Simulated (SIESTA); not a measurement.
**A series of single points on CdS**

System: CdS (P6₃mc, 4 atoms in the cell).
Method: Kohn-Sham DFT of a periodic cell, PBE, PseudoDojo 0.4 standard, converted to PSML, no spin polarisation (SIESTA 5.4.2).

The 7 runs differ only in the geometry, by an even scaling of the cell at fixed fractional positions. The structure derives from an entry of the Crystallography Open Database.

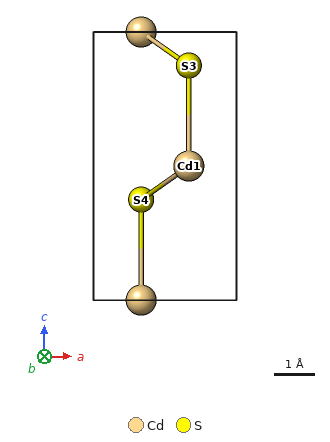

Figure 1. The structure of run 4 (ball-and-stick view of the cell of the calculation, along the b axis; atoms are numbered from 1 in the order of the input).

### Input of run 4
```
SystemName                      Greenockite
SystemLabel                     CdS
NumberOfSpecies                 2
NumberOfAtoms                   4
%block ChemicalSpeciesLabel
  1  48 Cd
  2  16 S
%endblock ChemicalSpeciesLabel

LatticeConstant                 1.0 Ang
%block LatticeVectors
     4.1500000000     0.0000000000     0.0000000000
    -2.0750000000     3.5940054257     0.0000000000
     0.0000000000     0.0000000000     6.7370000000
%endblock LatticeVectors
AtomicCoordinatesFormat         Fractional
%block AtomicCoordinatesAndAtomicSpecies
     0.6666666667     0.3333333333     0.5000000000  1  Cd
     0.3333333333     0.6666666667     0.0000000000  1  Cd
     0.6666666667     0.3333333333     0.8750000000  2  S
     0.3333333333     0.6666666667     0.3750000000  2  S
%endblock AtomicCoordinatesAndAtomicSpecies

%block kgrid.MonkhorstPack
    7   0   0  0.0
    0   7   0  0.0
    0   0   4  0.0
%endblock kgrid.MonkhorstPack
XC.Functional                   GGA
XC.Authors                      PBE
PAO.BasisSize                   TZDP
PAO.EnergyShift                 0.002 Ry
Mesh.Cutoff                     800 Ry
OccupationFunction              FD
ElectronicTemperature           0.05 eV
MaxSCFIterations                120
SCF.MustConverge                false
SCF.Mixer.Method                Pulay
SCF.Mixer.Weight                0.25
SCF.Mixer.History               8
SCF.DM.Tolerance                5.0e-05
SCF.H.Tolerance                 1.0e-03 eV
WriteForces                     true
Charge.Mulliken                 end
%block PAO.PolarizationScheme
  Cd non-perturbative
  S non-perturbative
%endblock PAO.PolarizationScheme
```

Command:
```bash
siesta < CdS.fdf > CdS.out 2>&1
```

Run 5 differs from it as follows:
```diff
-     4.1500000000     0.0000000000     0.0000000000
-    -2.0750000000     3.5940054257     0.0000000000
-     0.0000000000     0.0000000000     6.7370000000
+     4.1774842447     0.0000000000     0.0000000000
+    -2.0887421223     3.6178074798     0.0000000000
+     0.0000000000     0.0000000000     6.7816171943
```

### Results, with one run withheld

```tsv
run	volume per atom (Å³)	free energy per atom, from the lowest run given (meV)	pressure (GPa)	gap on the mesh (eV)
1	23.614	57.98	7.64	1.59
2	24.116	36.83	5.90	1.53
3	24.618	20.94	4.26	1.48
4	25.121	9.88	2.85	1.42
5	25.623	?	?	?
6	26.126	0.00	0.37	1.30
7	26.628	0.48	−0.67	1.25
```

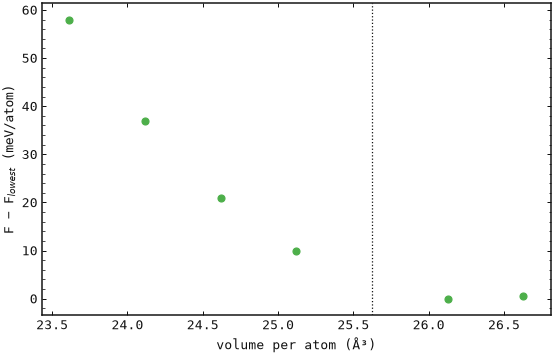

Figure 2. Free energy per atom of the runs given; the dotted line marks run 5.

Estimate the energy of run 5 from the others.

A cubic polynomial in V^(−2/3) (the Birch–Murnaghan form), fitted to the 6 runs given, misses them by at most 0.03 meV per atom. With x = V^(−2/3) − 0.11696 Å⁻², it reads F = 12.109 + 6338.1 x + 8.2425e+05 x² + 2.073e+06 x³ (meV per atom). At run 5 it gives 3.02 meV per atom, and the run itself gives 2.99. The slope of the fit gives a pressure −dF/dV of 1.55 GPa there, and the run prints 1.57 GPa. The fit has its minimum at 26.306 Å³ per atom, where V d²F/dV² gives 55.4 GPa. Cell shape and fractional positions are held, so this is the stiffness under even scaling; the relaxed bulk modulus wasn't computed. The gap on the mesh goes, without turning, from 1.59 eV in run 1 to 1.25 eV in run 7; run 5 has 1.36 eV. These are gaps of this functional on this mesh, which can miss the band edges; they aren't the measured gap.

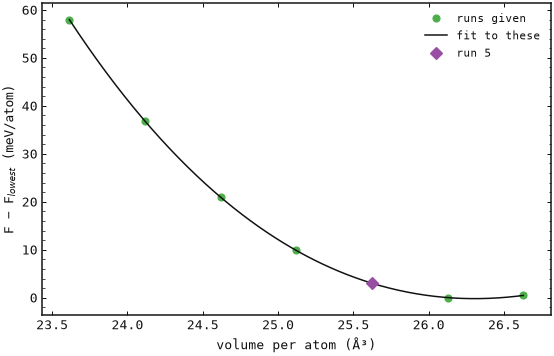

Figure 3. The fit and the withheld run.

### Some lines of the output (run 5)
```
[...]
outcell: Cell volume (Ang**3)        :    102.4928
stepf: Fermi-Dirac step function
siesta: Etot    =    -10141.186460
siesta: FreeEng =    -10141.186460
        iscf     Eharris(eV)        E_KS(eV)     FreeEng(eV)     dDmax    Ef(eV) dHmax(eV)
siesta: E_KS(eV) =           -10144.5923
siesta: E_KS - E_eggbox =    -10144.5923
siesta: Etot    =    -10144.592255
siesta: FreeEng =    -10144.592255
siesta:         Fermi =      -4.479070
siesta: Cell volume =        102.492844 Ang**3
    Orbital volume contribution        =           4.616046 eV
```

Notes: Points of doubt noted for this run: mulliken charges mean little with such far-reaching orbitals. With a small basis of atomic orbitals these values can differ much from converged plane-wave results.

Cost: 7 timed runs behind this (PBE single point; inputs of 4 atoms) needed 54 to 71 s of wall time each (median 59 s), on one thread of Arm Neoverse V2. Launch command of the longest: `siesta CdS.fdf > CdS.out 2>&1`. The hosts were shared, so the times are rough.
